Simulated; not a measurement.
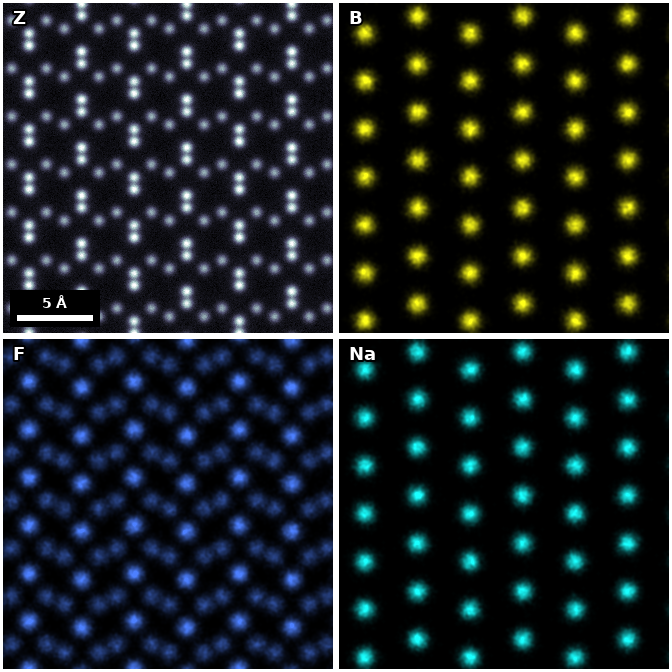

A crystal along [100]. Panel Z: The image is simulated as a sum over atoms of Z^1.7, blurred by a 0.50 Å probe (no channelling). The probe carries 15 % of its weight in a tail 2.5 times as wide. The display is stretched by a gamma of 0.65; percentages refer to the linear signal. Shot noise was added. The other panels are simulated element maps (the number of atoms of one element along the beam, blurred by 0.9 Å, with counting noise; each on its own scale, no channelling).

Which columns does each element occupy?

The projected cell (3.17 × 6.95 Å, 90°) holds 8 columns: 6 of F and 2 of Na + B. Columns shared by several elements: Na + B.

The crystal is NaBF₄ (Cmcm, No. 63). Structure: coordinates from a relaxation with DFT, PAW plane waves, pbe.

Timing: the run behind this (12 atoms in its input) took 50 s of wall time on 2 threads (processor not recorded). The program was a development build.
